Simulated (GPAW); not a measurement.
# Ti2Co (Fd-3m) in GPAW: notebook

Aim: see how the results for Ti2Co move with the level of theory and the settings. Levels: PBEsol, PBEsol+D3, PBEsol+D3(BJ). Tasks: relaxation of cell and atoms.

All numbers are computed with GPAW 26.7.0; they aren't measurements. Logs are shortened: lines on timing, memory, paths and dates and some standing lists are left out, and cuts for length are marked. The log counts tension as positive stress, the text compression.

**1. The structure**

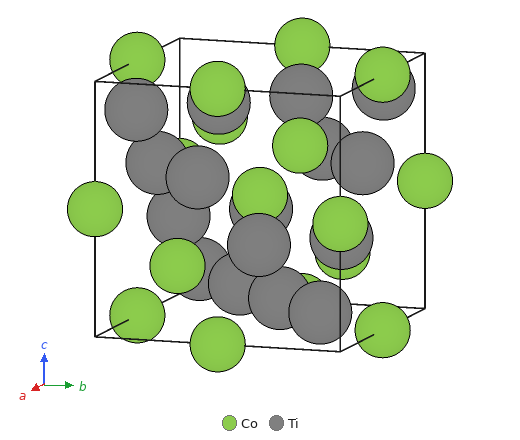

The structure, seen slightly off an axis (cobalt green, titanium grey).

**2. Relaxation of cell and atoms, PBEsol, collinear spin, ferromagnetic start**

run.py

```python
from ase import Atoms
from ase.filters import FrechetCellFilter
from ase.io import write
from ase.optimize import BFGS
from gpaw import GPAW, PW, setup_paths

setup_paths.insert(0, '.')

atoms = Atoms(['Co', 'Co', 'Ti', 'Ti', 'Ti', 'Ti'],
              cell=[[0.0, 3.365, 3.365],
                    [3.365, 0.0, 3.365],
                    [3.365, 3.365, 0.0]],
              scaled_positions=[[0.75, 0.75, 0.75],
                                [0.5, 0.5, 0.5],
                                [0.125, 0.625, 0.125],
                                [0.125, 0.125, 0.625],
                                [0.625, 0.125, 0.125],
                                [0.125, 0.125, 0.125]],
              pbc=True)
atoms.set_initial_magnetic_moments([2.0, 2.0, 1.0, 1.0, 1.0, 1.0])

calc = GPAW(mode=PW(600),
            xc='PBEsol',
            kpts={'size': (5, 5, 5), 'gamma': True},
            occupations={'name': 'fermi-dirac', 'width': 0.05},
            nbands=61,
            convergence={'density': 1e-05, 'forces': 0.0001},
            maxiter=150,
            txt='gpaw.txt')
atoms.calc = calc
opt = BFGS(FrechetCellFilter(atoms), trajectory='relax.traj', logfile='-')
done = opt.run(fmax=0.02, steps=60)
calc.write('gs.gpw')
write('result.traj', atoms)
print('Converged:', done)
print('Cell:', atoms.cell.cellpar().round(4))
print('Volume:', round(atoms.get_volume(), 4))
print(atoms.get_scaled_positions().round(5))
```

Potentials or basis: PAW data sets generated in the run's folder for this functional, pw.

On the command line:

```sh
gpaw-setup -f PBEsol Co Ti
OMP_NUM_THREADS=1 python run.py
```

gpaw.txt:

```text
__  _  _
 | _ |_)|_||  |
 |__||  | ||/\| - 26.7.0

Input parameters:
  mode=PW(ecut=600.0),
  convergence={'density': 1e-05, 'forces': 0.0001},
  kpts=MonkhorstPack(size=(5, 5, 5), gamma=True),
  maxiter=150,
  nbands=61,
  occupations=Occupations(name='fermi-dirac', width=0.05),
  xc=XC(name='PBEsol')

Diagonalizing LCAO Hamiltonian
Converting LCAO to pw mode

                    Co

               Co
        Ti
           Ti
            Ti
       Ti

Atoms  # Å, Bohr magnetons
|   | symbol |        x |        y |        z |    initial magnetic moments |
|---|--------|----------|----------|----------|-----------------------------|
| 0 |     Co | 5.047500 | 5.047500 | 5.047500 | ( 0.0000,  0.0000,  2.0000) |
| 1 |     Co | 3.365000 | 3.365000 | 3.365000 | ( 0.0000,  0.0000,  2.0000) |
| 2 |     Ti | 2.523750 | 0.841250 | 2.523750 | ( 0.0000,  0.0000,  1.0000) |
| 3 |     Ti | 2.523750 | 2.523750 | 0.841250 | ( 0.0000,  0.0000,  1.0000) |
| 4 |     Ti | 0.841250 | 2.523750 | 2.523750 | ( 0.0000,  0.0000,  1.0000) |
| 5 |     Ti | 0.841250 | 0.841250 | 0.841250 | ( 0.0000,  0.0000,  1.0000) |

Unit cell  # Å
| periodic |        x |        y |        z |  lengths |    angles |
|----------|----------|----------|----------|----------|-----------|
|      yes | 0.000000 | 3.365000 | 3.365000 | 4.758829 | 60.000000 |
|      yes | 3.365000 | 0.000000 | 3.365000 | 4.758829 | 60.000000 |
|      yes | 3.365000 | 3.365000 | 0.000000 | 4.758829 | 60.000000 |

Number of symmetries: 24
Symmetry operations  # r_c * U_cc + t_c -> r_c
|    | kind |            matrix            |
|----|------|------------------------------|
|  0 |  E   |  1, 0, 0,  0, 1, 0,  0, 0, 1 |
|  1 |  σ   |  1, 0, 0,  0, 0, 1,  0, 1, 0 |
|  2 |  σ   |  1, 0,-1,  0, 1,-1,  0, 0,-1 |
|  3 |  C3  |  1, 0,-1,  0, 0,-1,  0, 1,-1 |
|  4 |  C3  |  1,-1, 0,  0,-1, 1,  0,-1, 0 |
|  5 |  σ   |  1,-1, 0,  0,-1, 0,  0,-1, 1 |
|  6 |  σ   |  0, 1, 0,  1, 0, 0,  0, 0, 1 |
|  7 |  C3  |  0, 1, 0,  0, 0, 1,  1, 0, 0 |
|  8 |  C2  |  0, 1,-1,  1, 0,-1,  0, 0,-1 |
[... 158 lines left out ...]
|iter:   8| |  -43.526321 | -2.85 | -1.70 |      |  +2.1709|
|iter:   9| |  -43.749549 | -2.78 | -1.96 |      |  +1.6813|
|iter:  10| |  -43.535863 | -2.92 | -1.52 |      |  +1.5680|
[... 103 lines left out ...]
| 2 |     Ti | 2.531538 | 0.843846 | 2.531538 | ( 0.0000,  0.0000,  0.0611) |
| 3 |     Ti | 2.531538 | 2.531538 | 0.843846 | ( 0.0000,  0.0000,  0.0611) |
| 4 |     Ti | 0.843846 | 2.531538 | 2.531538 | ( 0.0000,  0.0000,  0.0611) |
| 5 |     Ti | 0.843846 | 0.843846 | 0.843846 | ( 0.0000,  0.0000,  0.0611) |

Unit cell  # Å
| periodic |        x |        y |         z |  lengths |    angles |
|----------|----------|----------|-----------|----------|-----------|
|      yes | 0.000000 | 3.375384 |  3.375384 | 4.773514 | 60.000000 |
|      yes | 3.375384 | 0.000000 |  3.375384 | 4.773514 | 60.000000 |
|      yes | 3.375384 | 3.375384 | -0.000000 | 4.773514 | 60.000000 |

Number of symmetries: 24
Symmetry operations  # r_c * U_cc + t_c -> r_c
|    | kind |            matrix            |
|----|------|------------------------------|
|  0 |  E   |  1, 0, 0,  0, 1, 0,  0, 0, 1 |
|  1 |  σ   |  1, 0, 0,  0, 0, 1,  0, 1, 0 |
|  2 |  σ   |  1, 0,-1,  0, 1,-1,  0, 0,-1 |
|  3 |  C3  |  1, 0,-1,  0, 0,-1,  0, 1,-1 |
|  4 |  C3  |  1,-1, 0,  0,-1, 1,  0,-1, 0 |
|  5 |  σ   |  1,-1, 0,  0,-1, 0,  0,-1, 1 |
|  6 |  σ   |  0, 1, 0,  1, 0, 0,  0, 0, 1 |
|  7 |  C3  |  0, 1, 0,  0, 0, 1,  1, 0, 0 |
|  8 |  C2  |  0, 1,-1,  1, 0,-1,  0, 0,-1 |
[... 265 lines left out ...]
Atoms  # Å, Bohr magnetons
|   | symbol |        x |        y |        z |    initial magnetic moments |
|---|--------|----------|----------|----------|-----------------------------|
| 0 |     Co | 5.211539 | 5.211539 | 5.211539 | ( 0.0000,  0.0000,  0.5944) |
| 1 |     Co | 3.474359 | 3.474359 | 3.474359 | ( 0.0000,  0.0000,  0.5944) |
| 2 |     Ti | 2.605770 | 0.868589 | 2.605770 | ( 0.0000,  0.0000,  0.0627) |
| 3 |     Ti | 2.605770 | 2.605770 | 0.868589 | ( 0.0000,  0.0000,  0.0627) |
| 4 |     Ti | 0.868589 | 2.605770 | 2.605770 | ( 0.0000,  0.0000,  0.0627) |
| 5 |     Ti | 0.868589 | 0.868589 | 0.868589 | ( 0.0000,  0.0000,  0.0627) |

Unit cell  # Å
| periodic |        x |        y |        z |  lengths |    angles |
|----------|----------|----------|----------|----------|-----------|
|      yes | 0.000000 | 3.474359 | 3.474359 | 4.913486 | 60.000000 |
|      yes | 3.474359 | 0.000000 | 3.474359 | 4.913486 | 60.000000 |
|      yes | 3.474359 | 3.474359 | 0.000000 | 4.913486 | 60.000000 |

Number of symmetries: 24
Symmetry operations  # r_c * U_cc + t_c -> r_c
|    | kind |            matrix            |
|----|------|------------------------------|
|  0 |  E   |  1, 0, 0,  0, 1, 0,  0, 0, 1 |
|  1 |  σ   |  1, 0, 0,  0, 0, 1,  0, 1, 0 |
|  2 |  σ   |  1, 0,-1,  0, 1,-1,  0, 0,-1 |
|  3 |  C3  |  1, 0,-1,  0, 0,-1,  0, 1,-1 |
|  4 |  C3  |  1,-1, 0,  0,-1, 1,  0,-1, 0 |
|  5 |  σ   |  1,-1, 0,  0,-1, 0,  0,-1, 1 |
|  6 |  σ   |  0, 1, 0,  1, 0, 0,  0, 0, 1 |
|  7 |  C3  |  0, 1, 0,  0, 0, 1,  1, 0, 0 |
|  8 |  C2  |  0, 1,-1,  1, 0,-1,  0, 0,-1 |
[... 258 lines left out ...]
Atoms  # Å, Bohr magnetons
|   | symbol |        x |        y |        z |    initial magnetic moments |
|---|--------|----------|----------|----------|-----------------------------|
| 0 |     Co | 5.227752 | 5.227752 | 5.227752 | ( 0.0000,  0.0000,  0.8655) |
| 1 |     Co | 3.485168 | 3.485168 | 3.485168 | ( 0.0000,  0.0000,  0.8655) |
| 2 |     Ti | 2.613877 | 0.871291 | 2.613877 | ( 0.0000,  0.0000,  0.0491) |
| 3 |     Ti | 2.613877 | 2.613877 | 0.871291 | ( 0.0000,  0.0000,  0.0491) |
| 4 |     Ti | 0.871291 | 2.613877 | 2.613877 | ( 0.0000,  0.0000,  0.0491) |
| 5 |     Ti | 0.871291 | 0.871291 | 0.871291 | ( 0.0000,  0.0000,  0.0491) |

Unit cell  # Å
| periodic |        x |         y |         z |  lengths |    angles |
|----------|----------|-----------|-----------|----------|-----------|
|      yes | 0.000000 |  3.485168 |  3.485168 | 4.928772 | 60.000000 |
|      yes | 3.485168 | -0.000000 |  3.485168 | 4.928772 | 60.000000 |
|      yes | 3.485168 |  3.485168 | -0.000000 | 4.928772 | 60.000000 |

Number of symmetries: 24
Symmetry operations  # r_c * U_cc + t_c -> r_c
|    | kind |            matrix            |
|----|------|------------------------------|
|  0 |  E   |  1, 0, 0,  0, 1, 0,  0, 0, 1 |
|  1 |  σ   |  1, 0, 0,  0, 0, 1,  0, 1, 0 |
|  2 |  σ   |  1, 0,-1,  0, 1,-1,  0, 0,-1 |
|  3 |  C3  |  1, 0,-1,  0, 0,-1,  0, 1,-1 |
|  4 |  C3  |  1,-1, 0,  0,-1, 1,  0,-1, 0 |
|  5 |  σ   |  1,-1, 0,  0,-1, 0,  0,-1, 1 |
|  6 |  σ   |  0, 1, 0,  1, 0, 0,  0, 0, 1 |
|  7 |  C3  |  0, 1, 0,  0, 0, 1,  1, 0, 0 |
|  8 |  C2  |  0, 1,-1,  1, 0,-1,  0, 0,-1 |
[... 238 lines left out ...]
Forces  # eV/Ang
|        x |        y |        z |
|----------|----------|----------|
| -0.00000 |  0.00000 | -0.00000 |  # Co   0
|  0.00000 |  0.00000 | -0.00000 |  # Co   1
| -0.00002 |  0.00002 | -0.00002 |  # Ti   2
| -0.00002 | -0.00002 |  0.00002 |  # Ti   3
|  0.00002 | -0.00002 | -0.00002 |  # Ti   4
|  0.00002 |  0.00002 |  0.00002 |  # Ti   5

# Writing to gs.gpw (mode='')
```

stdout:

```text
Step          Energy          fmax
BFGS:    0      -43.596223        1.294113
BFGS:    1      -43.669641        1.169435
BFGS:    2      -44.043991        0.113491
BFGS:    3      -44.054032        0.013020
Converged: True
Cell: [ 4.9288  4.9288  4.9288 60.     60.     60.    ]
Volume: 84.6645
[[0.75  0.75  0.75 ]
 [0.5   0.5   0.5  ]
 [0.125 0.625 0.125]
 [0.125 0.125 0.625]
 [0.625 0.125 0.125]
 [0.125 0.125 0.125]]
```

It took 12 min on 1 thread of Intel Xeon Platinum 8259CL at 2.50GHz (Skylake/Cascade Lake), shared host; peak memory 0.38 GiB.

What came out:

| Property | Result |
| --- | --- |
| Free energy | -44.0540 eV |
| Relaxed volume | 14.11 Å³/atom |
| Relaxed cell | a = 4.929 Å, b = 4.929 Å, c = 4.929 Å, α = 60.00°, β = 60.00°, γ = 60.00° |
| Space group after relaxing | Fd-3m (No. 227) |
| Energy gained by relaxing | 75.3 meV/atom |
| Ionic steps | 4 |
| Pressure after relaxing | 0.1 GPa |
| Band gap on the k mesh | none (metal or under the smearing width) |
| Net moment | 1.86 μB per cell |
| Site moments | Co +0.90; Ti +0.04 μB |

The path:
```
step  energy change (eV)  largest force (eV/Å)  pressure (GPa)  volume (Å³)
   1              0.0000                0.0000           16.32        76.21
   2             -0.0730                0.0000           14.62        76.91
   3             -0.4428                0.0000            1.30        83.88
   4             -0.4521                0.0000            0.15        84.66
```

Final structure:
```
Co Ti
1.0
     0.00000    3.48517    3.48517
     3.48517    0.00000    3.48517
     3.48517    3.48517    0.00000
Co Ti
2 4
Direct
  0.75000 0.75000 0.75000
  0.50000 0.50000 0.50000
  0.12500 0.62500 0.12500
  0.12500 0.12500 0.62500
  0.62500 0.12500 0.12500
  0.12500 0.12500 0.12500
```

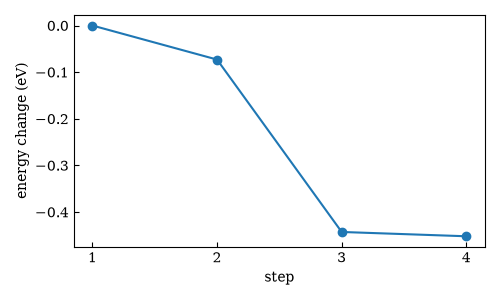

Energy along the run.

Caveat: each step starts from the last one's moments, so a moment once lost doesn't come back; later steps reuse the first step's grids; the volume moved by +11 % from the deposited cell, more than functionals usually miss. Zero-point motion and thermal expansion aren't in these numbers.

**3. Relaxation of cell and atoms, PBEsol+D3, collinear spin, ferromagnetic start**

run.py, as its differences from that of step 2:

```diff
@@ -1,2 +1,3 @@
 from ase import Atoms
+from ase.calculators.mixing import SumCalculator
 from ase.filters import FrechetCellFilter
@@ -4,2 +5,3 @@
 from ase.optimize import BFGS
+from dftd3.ase import DFTD3
 from gpaw import GPAW, PW, setup_paths
@@ -29,3 +31,3 @@
             txt='gpaw.txt')
-atoms.calc = calc
+atoms.calc = SumCalculator([calc, DFTD3(method='pbesol', damping='d3zero')])
 opt = BFGS(FrechetCellFilter(atoms), trajectory='relax.traj', logfile='-')
```

Potentials or basis: PAW data sets generated in the run's folder for this functional, pw.

On the command line:

```sh
gpaw-setup -f PBEsol Co Ti
OMP_NUM_THREADS=1 python run.py
```

Wall time 10 min (1 thread of Intel Xeon Platinum 8259CL at 2.50GHz (Skylake/Cascade Lake), shared host); peak memory 0.38 GiB.

The run converged. Its results:

```yaml
Free_energy: -46.3475 eV
Relaxed_volume: 13.52 Å³/atom
Relaxed_cell: a = 4.859 Å, b = 4.859 Å, c = 4.859 Å, α = 60.00°, β = 60.00°, γ = 60.00°
Space_group_after_relaxing: Fd-3m (No. 227)
Energy_gained_by_relaxing: 29.3 meV/atom
Ionic_steps: 4
Pressure_after_relaxing: 0.0 GPa
Band_gap_on_the_k_mesh: none (metal or under the smearing width)
Net_moment: 1.72 μB per cell
Site_moments: Co +0.76; Ti +0.06 μB
Dispersion_energy_per_atom: -0.397 eV
```

The path:
```tsv
step	energy change (eV)	largest force (eV/Å)	pressure (GPa)	volume (Å³)
1	0.0000	0.0000	9.86	76.21
2	-0.0282	0.0000	8.87	76.63
3	-0.1736	0.0001	0.52	80.81
4	-0.1759	0.0000	0.03	81.09
```

Final structure:
```
CELL_PARAMETERS angstrom
0.00000 3.43548 3.43548
3.43548 0.00000 3.43548
3.43548 3.43548 0.00000
ATOMIC_POSITIONS crystal
Co 0.75000 0.75000 0.75000
Co 0.50000 0.50000 0.50000
Ti 0.12500 0.62500 0.12500
Ti 0.12500 0.12500 0.62500
Ti 0.62500 0.12500 0.12500
Ti 0.12500 0.12500 0.12500
```

Levels at points of the mesh, in eV from the Fermi level:
Spin up:
```tsv
k point	band 32	band 33	band 34	band 35	band 36	band 37
(0.00, 0.00, 0.00)	-0.23	-0.23	-0.23	-0.14	-0.14	3.74
```
Spin down:
| k point | band 28 | band 29 | band 30 | band 31 | band 32 | band 33 | band 34 | band 35 | band 36 | band 37 |
| --- | --- | --- | --- | --- | --- | --- | --- | --- | --- | --- |
| (0.00, 0.00, 0.00) | -0.82 | -0.75 | -0.75 | -0.75 | 0.23 | 0.23 | 0.26 | 0.26 | 0.26 | 3.73 |

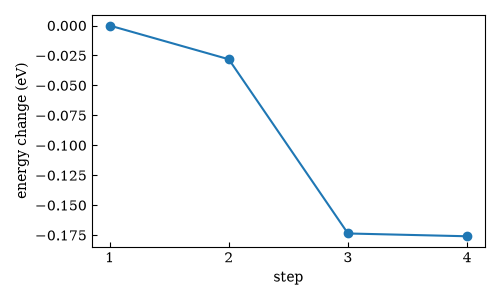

Energy along the run.

Caveat: each step starts from the last one's moments, so a moment once lost doesn't come back; later steps reuse the first step's grids. Zero-point motion and thermal expansion aren't in these numbers.

**4. Relaxation of cell and atoms, PBEsol+D3(BJ), collinear spin, ferromagnetic start**

run.py, as its differences from that of step 3:

```diff
@@ -31,3 +31,3 @@
             txt='gpaw.txt')
-atoms.calc = SumCalculator([calc, DFTD3(method='pbesol', damping='d3zero')])
+atoms.calc = SumCalculator([calc, DFTD3(method='pbesol', damping='d3bj')])
 opt = BFGS(FrechetCellFilter(atoms), trajectory='relax.traj', logfile='-')
```

On the command line:

```sh
gpaw-setup -f PBEsol Co Ti
OMP_NUM_THREADS=1 python run.py
```

Wall time 11 min (1 thread of Intel Xeon Platinum 8259CL at 2.50GHz (Skylake/Cascade Lake), shared host); peak memory 0.38 GiB.

The run converged. Its results:

```
Free energy                : -47.5059 eV
Relaxed volume             : 13.41 Å³/atom
Relaxed cell               : a = 4.845 Å, b = 4.845 Å, c = 4.845 Å, α = 60.00°, β = 60.00°, γ = 60.00°
Space group after relaxing : Fd-3m (No. 227)
Energy gained by relaxing  : 22.3 meV/atom
Ionic steps                : 4
Pressure after relaxing    : 0.0 GPa
Band gap on the k mesh     : none (metal or under the smearing width)
Net moment                 : 1.68 μB per cell
Site moments               : Co +0.73; Ti +0.06 μB
Dispersion energy per atom : -0.596 eV
```

Step by step:
| step | energy change (eV) | largest force (eV/Å) | pressure (GPa) | volume (Å³) |
| --- | --- | --- | --- | --- |
| 1 | 0.0000 | 0.0000 | 8.36 | 76.21 |
| 2 | -0.0206 | 0.0000 | 7.55 | 76.57 |
| 3 | -0.1316 | 0.0000 | 0.38 | 80.22 |
| 4 | -0.1336 | 0.0000 | 0.02 | 80.43 |

Final structure:
```
Co Ti
1.0
     0.00000    3.42609    3.42609
     3.42609    0.00000    3.42609
     3.42609    3.42609    0.00000
Co Ti
2 4
Cartesian
  5.1391 5.1391 5.1391
  3.4261 3.4261 3.4261
  2.5696 0.8565 2.5696
  2.5696 2.5696 0.8565
  0.8565 2.5696 2.5696
  0.8565 0.8565 0.8565
```

Levels at points of the mesh, in eV from the Fermi level:
Spin up:
| k point | band 30 | band 31 | band 32 | band 33 | band 34 | band 35 | band 36 | band 37 | band 38 | band 39 |
| --- | --- | --- | --- | --- | --- | --- | --- | --- | --- | --- |
| (0.00, 0.00, 0.00) | -1.23 | -1.23 | -0.22 | -0.22 | -0.22 | -0.14 | -0.14 | 3.77 | 3.77 | 3.77 |
Spin down:
```
           k point  band 28  band 29  band 30  band 31  band 32  band 33  band 34  band 35  band 36  band 37
(0.00, 0.00, 0.00)    -0.84    -0.76    -0.76    -0.76     0.23     0.23     0.26     0.26     0.26     3.77
```

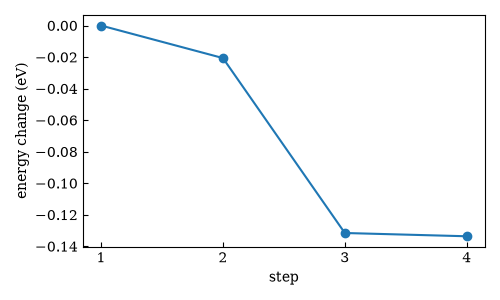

Energy along the run.

Caveat: each step starts from the last one's moments, so a moment once lost doesn't come back; later steps reuse the first step's grids.

**5. Overview**

```tsv
level	gap on the mesh (eV)	pressure (GPa)	moment (μB)	V0 (Å³/atom)
PBEsol	none	0.1	1.86	14.11
PBEsol+D3	none	0.0	1.72	13.52
PBEsol+D3(BJ)	none	0.0	1.68	13.41
```

Alike in all rows: task relaxation of cell and atoms; potentials or basis PAW data sets generated in the run's folder for this functional, pw; spin collinear, ferromagnetic start; cell relaxed; k mesh 5 × 5 × 5; cutoff (eV) 600; smearing fermi-dirac 0.05 eV.

Caveats: each step starts from the last one's moments, so a moment once lost doesn't come back; later steps reuse the first step's grids; the volume moved by +11 % from the deposited cell, more than functionals usually miss (some runs).

Absolute energies hang on the potentials; compare differences alone.
